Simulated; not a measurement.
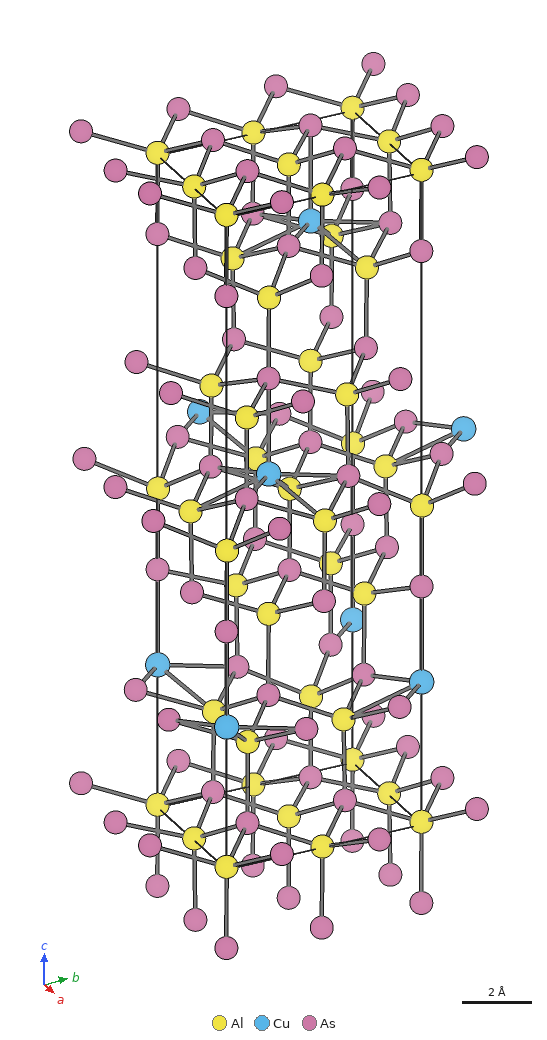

Crystal structure, ball-and-stick style, seen slightly off an axis. The frame is the drawn cell (a repeat of the simulation cell); atoms at its boundary are shown with their periodic copies. Some neighbours outside the box are added.

Unit-cell dimensions: a = 8.03 Å, b = 8.03 Å, c = 19.66 Å, α = 90.00°, β = 90.00°, γ = 120.00°.

A stick is drawn for Al–As up to 3.08 Å, Al–Cu up to 2.78 Å, As–Cu up to 3.05 Å (cut-off distances).

The composition is Al8CuAs8.

What surrounds each Cu atom?

Answer. Four As and three Al (about 2.4 to 2.9 Å to As, 2.6 Å to Al).

What kind of network do the bonds form?

Answer. The bonds build a three-dimensional framework.

The structure was taken from a structure listed in the Materials Project, repeated into a supercell with a point defect put in. The cell was then strained or its atoms displaced on purpose. The atoms were relaxed in a fixed cell with DFT PBEsol, scalar-relativistic, plane waves, PAW.

Cost: a run of the PBEsol relaxation behind this (17 atoms in its input) took 4.7 min on 4 threads of Intel Xeon Platinum 8488C (Sapphire Rapids), with a peak memory of 1.5 GiB. The host was shared, so the time is rough. The program was a development build.
